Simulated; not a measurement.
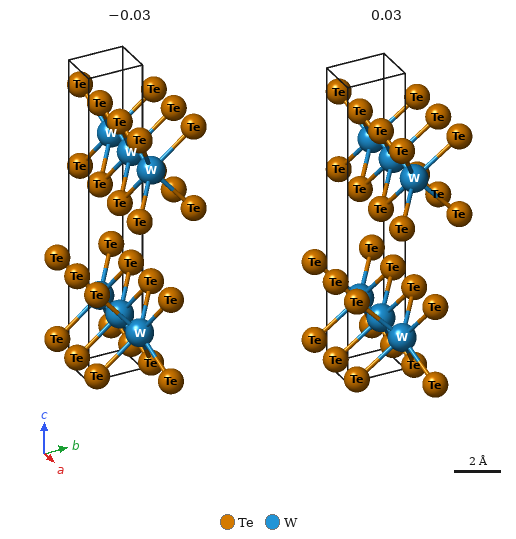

Crystalline Te2W (set up in P6_3/mmc), under biaxial strain in the a–b plane (c and atoms relaxed), with energies (extrapolated to zero smearing) counted from the relaxed crystal, which is the row at zero. The picture shows the first and the last member. The picture is a ball-and-stick view of the cell of the calculation, repeated 3 × 1 × 1 with one cell outlined, seen slightly off an axis.

Computed with an electronic-structure code: DFT PBE+D3(BJ), scalar-relativistic, plane waves, PAW. Set-up: plane-wave cutoff 420 eV; k-point mesh 9 × 9 × 2; occupations gaussian; smearing width 0.02 eV; no spin polarisation; force threshold 0.008 eV/Å.

```csv
strain,energy (meV/atom),a (Å),c (Å),band gap (eV)
−0.03,23.48,3.395,13.928,0.54
−0.02,10.16,3.430,13.866,0.59
−0.01,2.47,3.465,13.802,0.64
0.0,0.00,3.500,13.745,0.69
0.01,2.39,3.535,13.681,0.69
0.02,?,?,?,?
0.03,20.60,3.605,13.563,0.58
```

### One row is withheld. What does the calculation give there?

A parabola through three neighbouring rows (0.0, 0.01, 0.03) gives, with Lagrange weights, (−0.3333)(0.00) + (1.0000)(2.39) + (0.3333)(20.60) = 9.26 meV/atom. The calculation gives 9.35 meV/atom (a = 3.570 Å, c = 13.621 Å). The estimate is 0.09 meV/atom too low. For the gap a parabola through the rows 0.0, 0.01, 0.03 gives 0.65 eV, and the calculation 0.66 eV (semilocal gaps, lower than measured ones as a rule). From the first member to the last: Te–W 2.709 → 2.742 Å.

The whole series:

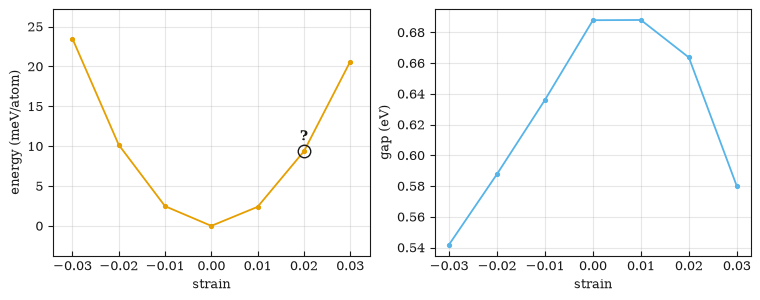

Wall times with 6 atoms in the input, where recorded: PBE+D3(BJ) single point, 5 s; PBE+D3(BJ) cell relaxation (6 runs), 26 to 38 s each. They ran on one thread of Intel Xeon 6975P-C (Granite Rapids). Launch command: `dft run input.yaml --threads 1 --pin off --max-ram 2560MiB --backend cpu --events-out ev --progress --plain --runs-dir out`. Each time covers all that its run computed. The hosts were shared with other jobs. The program was a development build.
